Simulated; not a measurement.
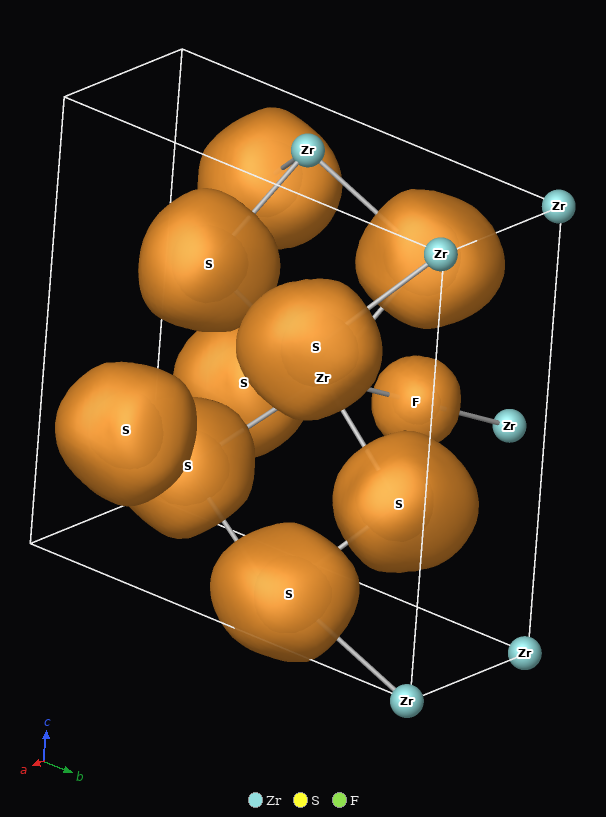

The picture shows: Zr₄S₈F (cell with a defect). Isosurface of the electron localisation function at 0.75 (orange), seen slightly off an axis. Core shells and regions of very low density are left out. Sticks mark near contacts.

Computed pressure about 2 GPa in this cell; computed without spin polarisation; PAW files of the earlier set (soft_1).

Computed with an electronic-structure code, DFT PBE+D3(BJ), scalar-relativistic, plane waves, PAW.

In a PAW calculation such maps are meaningful between the atoms, not at the nuclei.

The calculation's input:

```
crystal:
  lattice:
    - [1.8178853625, 3.1486698101, -5.7218810566]
    - [1.8178853625, 3.1486698101, 5.7218810566]
    - [3.6357707249, -6.2973396202, 0.0]
  atoms:
    - { symbol: Zr, position: [1.0, 0.0, 0.0] }
    - { symbol: Zr, position: [1.0, 0.0, 0.5] }
    - { symbol: Zr, position: [0.5, 0.5, 0.0] }
    - { symbol: Zr, position: [0.5, 0.5, 0.5] }
    - { symbol: S, position: [0.0390506309, 0.2942827024, 0.3333333333] }
    - { symbol: S, position: [0.0390506309, 0.2942827024, 0.8333333333] }
    - { symbol: S, position: [0.5390506309, 0.7942827024, 0.3333333333] }
    - { symbol: S, position: [0.5390506309, 0.7942827024, 0.8333333333] }
    - { symbol: S, position: [0.9609493691, 0.7057172976, 0.6666666667] }
    - { symbol: S, position: [0.9609493691, 0.7057172976, 0.1666666667] }
    - { symbol: S, position: [0.4609493691, 0.2057172976, 0.6666666667] }
    - { symbol: S, position: [0.4609493691, 0.2057172976, 0.1666666667] }
    - { symbol: F, position: [0.2217114096, 0.602860832, 0.4561430604] }
basis:
  ecutwfc: 420
kpoints:
  mp_grid: { grid: [4, 4, 4] }
hamiltonian:
  xc: pbe
  pseudopotentials: { kind: paw, paw: { folder: soft_1 } }
  dispersion: d3bj
scf:
  occupations: { method: gaussian, width: 0.05 }
output:
  forces: true
  stress: true
  eigenvalues: true
  write_density: true
  write_potential: true
  elf: true
  volumetric_format: npy
relax:
  adjacent_minimum: "off"
  f_tol: 0.03
  max_steps: 40
```

Launched as:

```sh
dft run input.yaml --threads 4 --pin off --max-ram 8192MiB --backend cpu --events-out ev --progress --plain --runs-dir out
```

The fields are those of the relaxed geometry.

Q: Where are the electrons localised?

A: The surface consists of one region wrapped around F (its valence shell) and eight regions wrapped around S (the valence shell of each), counted in one cell of 13 atoms. Regions shared between cells count once. Profiles from the grid: Zr–F (2.18 Å): the ELF peaks at about 0.80 in the valence shell of F, 0.6 Å from its nucleus, and drops to about 0.10 between the two atoms: no shared electron pair shows on this line. Zr–S (2.49 Å): the ELF peaks at about 0.85 in the valence shell of S, 0.8 Å from its nucleus, and is about 0.45 at the midpoint.

Q: Does the calculation give a band gap?

A: It has no gap at the Fermi level at this level of theory.

Time and hardware: a run of the PBE+D3(BJ) relaxation behind this (13 atoms in its input) took 3.1 min (wall time) on 4 threads of Intel Xeon Platinum 8259CL (Skylake/Cascade Lake), with a peak memory of 1 GiB. The host was shared with other jobs. The program was a development build.
